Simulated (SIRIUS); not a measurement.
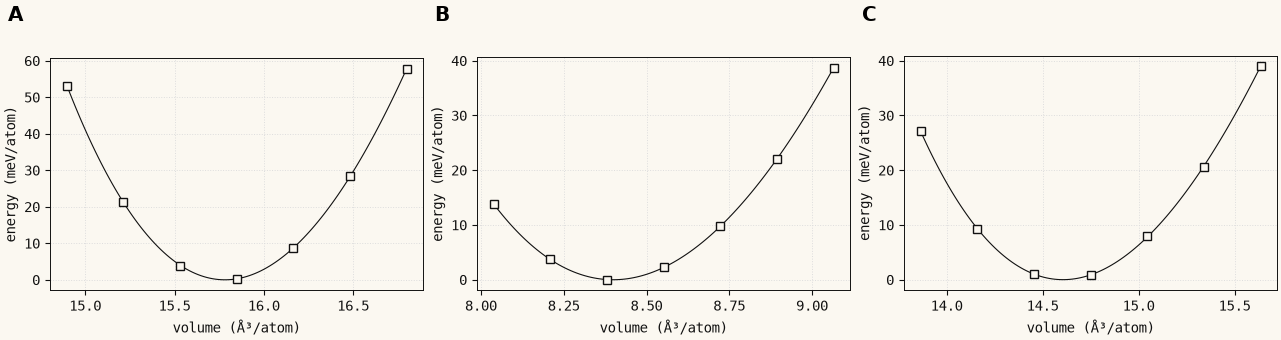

Each panel shows the energy against volume for one of these solids: Pd, Fm-3m (No. 225); TiB₂, P6/mmm (No. 191); W, Im-3m (No. 229).

How it was computed, with SIRIUS 7.12.0: all-electron LAPW DFT, no spin polarisation; energies at scaled volumes of the given cell, shape and fractions fixed, counted from the fit's minimum, third-order Birch-Murnaghan fit. Level: WC.

**Which panel belongs to which solid?**

A is W (energy from 0.19 meV/atom to 57.66 meV/atom, V0 15.78 Å³/atom, B0 313 GPa); B is TiB₂ (energy from 0.00 meV/atom to 38.66 meV/atom, V0 8.399 Å³/atom, B0 266 GPa); C is Pd (energy from 0.92 meV/atom to 38.99 meV/atom, V0 14.61 Å³/atom, B0 203 GPa).

For TiB₂, limits of the calculation: shape and atomic fractions are frozen while scaling, which makes layered, chain and framework solids too stiff.

Cost: 3 timed runs behind this (WC equation of state) needed 2 to 5.1 min of wall time each, on one thread of various AMD EPYC, Arm Neoverse and Intel Xeon processors. The hosts were shared with other jobs, which can slow a run.
